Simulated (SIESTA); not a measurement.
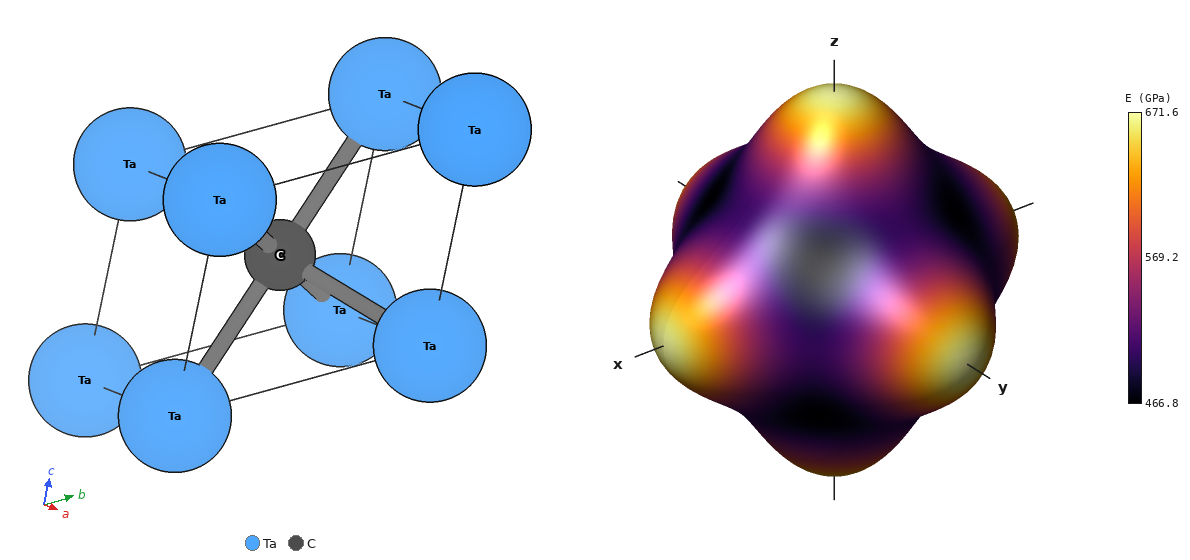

The plot gives the computed Young's modulus as a surface whose radius and colour give its value in each direction for TaC, space group Fm-3m (No. 225). The cell is drawn beside the plot.

Structure:
```xyz
2
Lattice="0.0000 2.2288 2.2288 2.2288 0.0000 2.2288 2.2288 2.2288 0.0000" Properties=species:S:1:pos:R:3 pbc="T T T"
Ta    0.0000    0.0000    0.0000
C     2.2288    2.2288    2.2288
```

How it was computed, with SIESTA 5.4.2: DFT in numerical atomic orbitals with pseudopotentials, no spin polarisation; elastic constants in Voigt order on the axes of the given cell. Level: PBEsol.

- k mesh: 8×8×8
- occupations: Fermi–Dirac
- smearing width: 0.05 eV
- potentials: PseudoDojo 0.4 standard, converted to PSML, two zetas on semicore shells
- program settings: basis DZP, mesh cutoff 800 Ry

### Between which limits does E lie over all directions?

Over all directions E runs from 467 to 672 GPa, a ratio of 1.44.

### What is E along the Cartesian axes and along their diagonal?

E is 672 GPa along x, y and z alike, and 467 GPa along the body diagonal x + y + z.

Limits of the calculation: mulliken charges of long orbitals; short basis over semicore shells.

Time and hardware: the PBEsol elastic-constant run behind this (2 atoms in its input) took 18 min on one thread of AMD EPYC 7R43 (Zen 3). The host was shared, so the time is rough.
